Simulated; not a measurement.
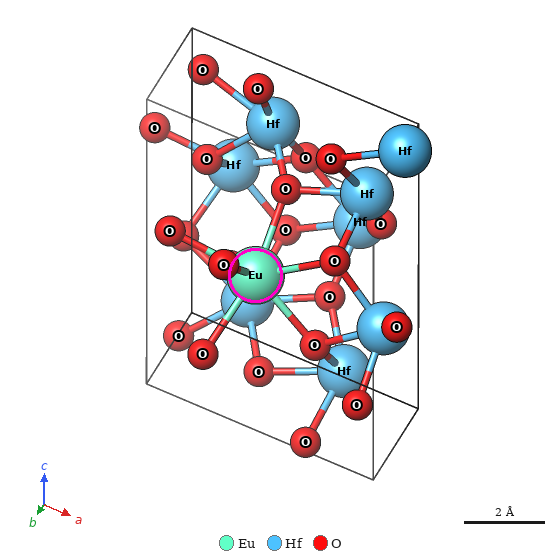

The figure gives a ball-and-stick picture of the atoms, viewed from a general direction. The lines enclose the supercell; boundary atoms appear with their images. The host is HfO$_{2}$, in a cell of 24 sites, and the cell carries a charge of -2. A ring marks the defect's site.

Question: What defect is present?

Answer: Europium on a hafnium site (a substitutional impurity). It is bonded to seven O at about 2.3 to 2.5 Å. Some metal-metal contacts may not be counted.

The atoms were relaxed in the host's cell with DFT PBE+U, scalar-relativistic, plane waves, PAW.

Cost: the PBE+U relaxation behind this (24 atoms in its input) needed 78 s (wall time) on 8 threads of Arm Neoverse V1, with a peak memory of 2.2 GiB. The machine was shared, so the time is rough. The program was a development build.
